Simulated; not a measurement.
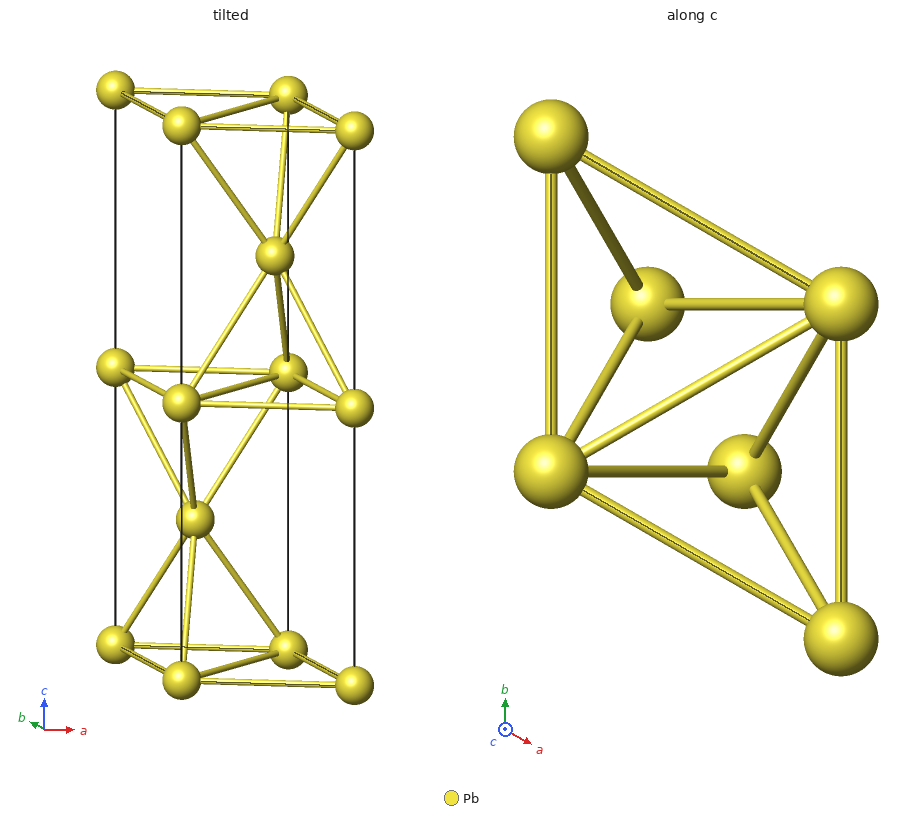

The structure above is drawn in ball-and-stick style and viewed slightly off an axis and along the c axis. The wireframe shows the conventional unit cell.

**How many atoms make up the cell?**

4 (lead), counting shared atoms by their share.

**What lattice type does the structure have?**

Primitive hexagonal.

**Space group?**

P6_3/mmc (No. 194), with Pb on 2a and Pb on 2c.

**Name the structure type.**

Double hexagonal close-packed (α-La type).

It derives from a structure listed in the Materials Project. Earlier steps of the study may have refined or changed the cell and positions. It went into a calculation with the program.

Timing: the r2SCAN single point behind this (4 atoms in its input) took 10 s of wall time on one thread (processor not recorded). The program was a development build.
